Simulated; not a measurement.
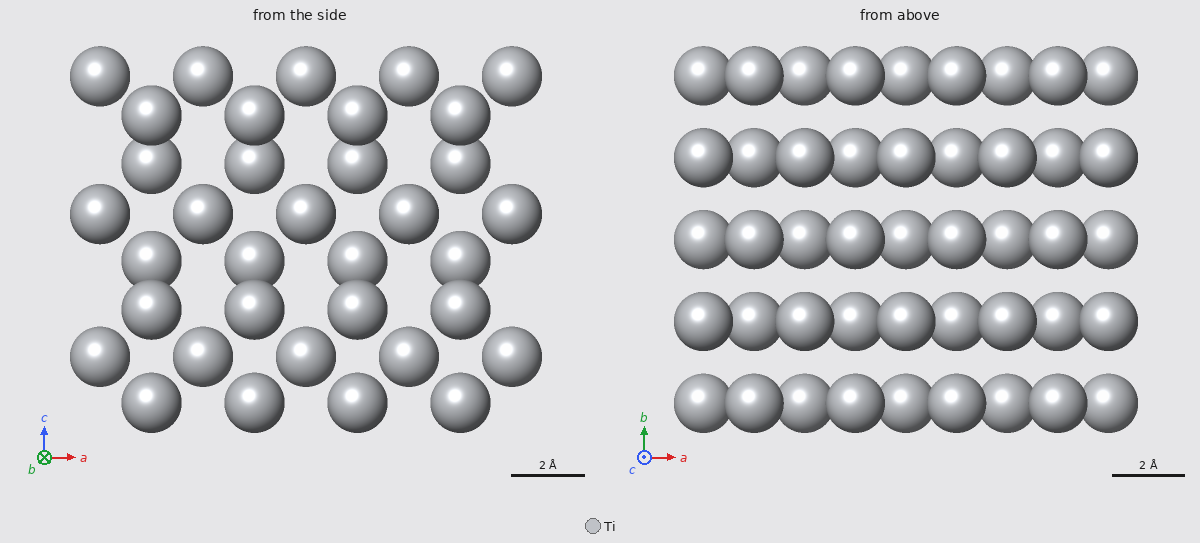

A spheres-only picture of a periodic slab, seen from the side and from above. The surface normal points up in side views; the vacuum is left out. 4×2 cells are drawn in the plane, with atoms at the edges repeated.

The cell holds 8 Ti. The slab was cut from bulk Ti (P6/mmm).

Read the thickness off the scale bar.

Answer. About 9 Å from the lowest to the highest atom.

Count the planes and say what each contains, starting at the top.

Answer. Eight planes: Ti / Ti / Ti / Ti / Ti / Ti / Ti / Ti.

Which lattice plane is parallel to the surface?

Answer. (1 0 0).

Method used: DFT PBE, scalar-relativistic, plane waves, PAW. It ran with a basis cut at 420 eV, Brillouin-zone sampling on a 12×8×1 mesh, Gaussian smearing of 0.1 eV, no spin polarisation.

What work functions does the calculation give?

Answer. 3.67 eV at the top and 3.41 eV at the bottom.

The cell started as a structure based on an entry of the Materials Project, from which, or from its relaxed cell, a slab was cut. The atoms were relaxed in a fixed cell with DFT PBE, scalar-relativistic, plane waves, PAW.

Run time: the PBE relaxation behind this (8 atoms in its input) took 4 min of wall time on one thread of Arm Neoverse V2, with a peak memory of 0.73 GiB. The command was `dft run input.yaml --threads 1 --pin off --max-ram 2560MiB --backend cpu --events-out ev --progress --plain --runs-dir out`. The host was shared, and the program was a development build.
